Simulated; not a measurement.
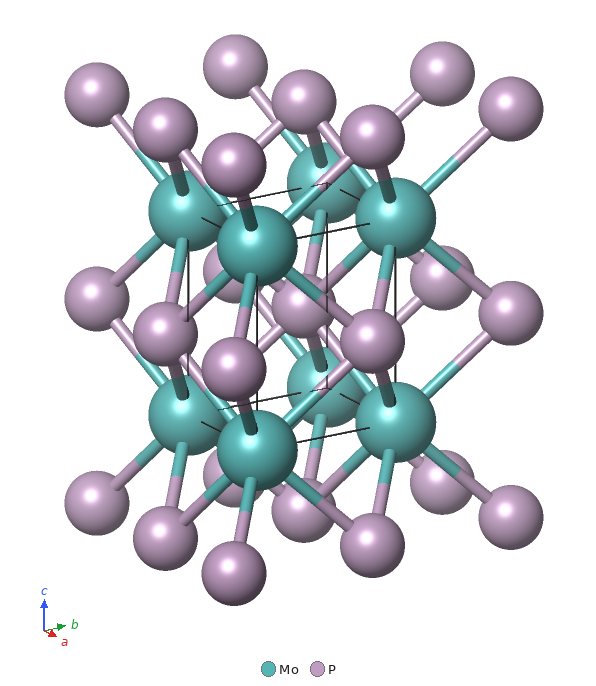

This ball-and-stick model is shown slightly off an axis. The edges of the conventional unit cell are marked. Outside the box, the atoms bonded to those within are drawn. Cell: a = 3.23 Å, b = 3.23 Å, c = 3.18 Å, α = 90.00°, β = 90.00°, γ = 120.00°.

The initial geometry was a structure as deposited in the Crystallography Open Database. Earlier steps of the study may have refined or changed the cell and positions. It went into a calculation with the program.

**Describe the arrangement of the atoms.**

Formula: MoP. The symmetry is that of P-6m2 (No. 187), on a primitive hexagonal lattice. This arrangement goes by the name tungsten carbide (WC) type. Cell content 1 Mo, 1 P; Z = 1. Around each Mo lie six P in a trigonal prismatic arrangement at about 2.5 Å. The coordination shell of P holds six Mo in a trigonal prismatic arrangement at about 2.5 Å. Not all metal-metal contacts are counted. The bonds build a three-dimensional framework.

All computed values are from DFT r2SCAN, scalar-relativistic, plane waves, PAW. Settings: a 500 eV plane-wave basis, k-grid 18×18×14, Gaussian smearing of 0.1 eV, no spin polarisation.

**Does it come out as a metal, or with a gap?**

A metal: bands cross the Fermi level.

**What are the atomic charges by Bader's partition?**

Mo +0.80 e; P -0.80 e.

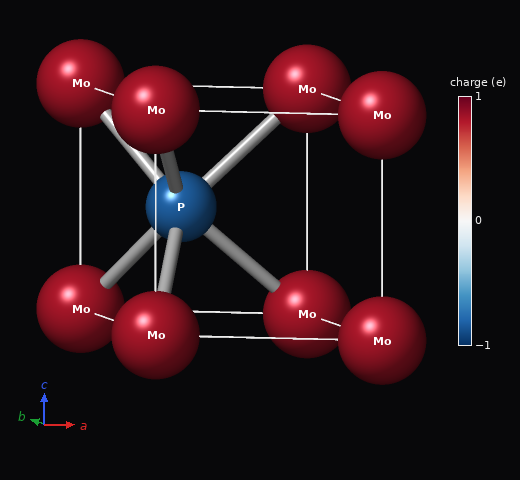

The atoms coloured by those charges. The run's cell of 2 atoms is drawn.

**Can this geometry be taken as optimised?**

Yes. All forces vanish to within 0.01 eV/Å. The pressure is 0.0 GPa, close to zero.

Time and hardware: the r2SCAN single point behind this (2 atoms in its input) took 84 s of wall time on one thread of Intel Xeon Platinum 8259CL (Skylake/Cascade Lake), with a peak memory of 0.65 GiB. Command: `dft run input.yaml --threads 1 --pin off --max-ram 2560MiB --backend cpu --events-out ev --progress --plain --runs-dir out`. The host was shared with other jobs. The program was a development build.
